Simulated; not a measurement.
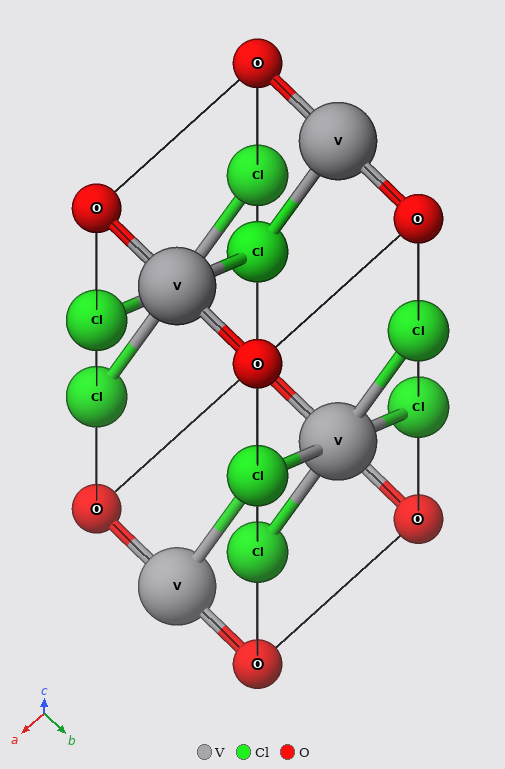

The figure gives a ball-and-stick picture of the atoms, viewed along [111]. The edges of the conventional unit cell are marked.

Cell parameters: a = 3.52 Å, b = 3.64 Å, c = 13.09 Å, α = 90.00°, β = 90.00°, γ = 90.00°.

The composition is VCl₂O.

> To which lattice type does it belong?

Body-centred orthorhombic.

> What surrounds each O atom?

Two V in a linear arrangement at about 1.8 Å.

> Does the bonding give isolated units, chains, sheets or a framework?

The bonds build VCl2O layers parallel to (001).

The cell started as a structure listed in the Materials Project. Earlier steps of the study may have refined or changed the cell and positions. The program was used for an electronic-structure calculation on it.

The PBE single point behind this (4 atoms in its input) needed 2.3 min (wall time) on one thread of Arm Neoverse N1, with a peak memory of 1.4 GiB. The host was shared, and the program was a development build.
